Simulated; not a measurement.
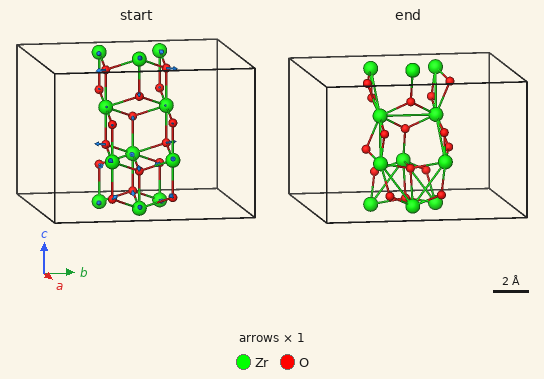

The structure of a wire of composition ZrO2 before (left) and after (right) a relaxation, at one scale. The blue arrows give the displacements (the part carried along by the change of the cell is left out), at their true length.

The picture is a ball-and-stick view of the cell of the calculation, with the vacuum cut short, seen slightly off an axis.

Case: wire along [1 1 1], 24 atoms a period.

Method: DFT PBE, scalar-relativistic, plane waves, PAW. Settings: plane-wave cutoff 420 eV; k-point mesh 1 × 1 × 4; occupations gaussian; smearing width 0.05 eV; no spin polarisation; cell relaxed at fixed a, b, alpha, beta, gamma; force threshold 0.02 eV/Å; at most 45 steps.

**What changed between the two?**

The largest moves relative to the centre of the atoms, 0.69 Å, are those of O atoms. Largest moves by element: O 0.69 Å, Zr 0.55 Å. Along the periodic axis the drawn cell goes c 8.861 → 8.063 Å (−9.0 %). Near-neighbour distances that change, for instance: O–Zr 2.215 → 2.936 Å, Zr–Zr 3.617 → 3.046 Å, Zr–Zr 3.617 → 3.219 Å, O–Zr 2.215 → 1.886 Å. Bonds break, among them: O–Zr (2.22 → 2.94 Å). Bond angles that change, for instance: O–Zr–O 180.0° → 136.3°, O–Zr–O 180.0° → 136.7°, O–Zr–O 180.0° → 143.3°. Over 14 accepted moves (17 points after the start) the energy falls by 16.499 eV per cell of the calculation. The largest force component goes from 5.3 to 0.0043 eV/Å. The line search rejected the trial step at point 9 of the run, counted from 0. At 2 points the geometry stayed and the basis and grid were re-selected for the new cell (energy shift of 52.2 meV per cell of the calculation at most each time).

The PBE cell relaxation behind this (24 atoms in its input) needed 13 min (wall time) on 4 threads of AMD EPYC (Zen 3), with a peak memory of 2.9 GiB. Command: `dft run input.yaml --threads 4 --pin off --max-ram 11264MiB --backend cpu --events-out ev --progress --plain --runs-dir out`. The host was shared, so the time is rough. The program was a development build.
